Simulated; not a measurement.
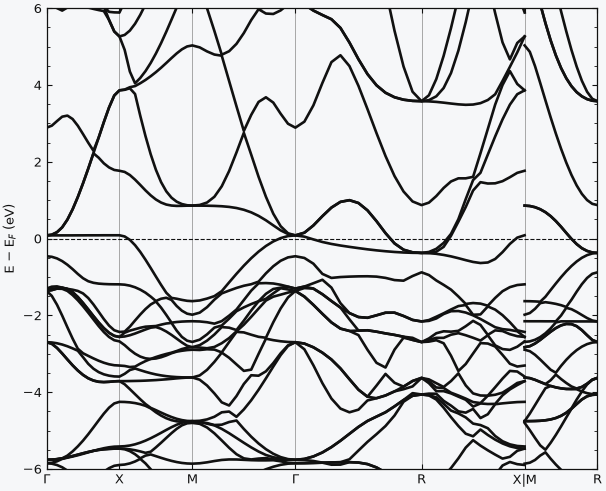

Band structure of Pt₃Sn, space group Pm-3m (No. 221), 4 atoms in the cell (cubic a = 4.000 Å). Level of theory: PBEsol, built-in PAW, no spin polarisation, no spin-orbit coupling, 7×7×7 k mesh, 420 eV cutoff, Fermi-Dirac smearing of 0.05 eV. Energies are counted from the Fermi level.

A metal: bands cross the Fermi level along this path. At R the nearest levels lie 0.37 eV below and 0.87 eV above the Fermi level.

Spin-orbit coupling is left out, which matters for Pt and Sn. The PAW data sets were made with another functional.

Time and hardware: the PBEsol band structure behind this needed 8.1 s of wall time on 2 threads of Arm Neoverse V1. Shared host; development build.
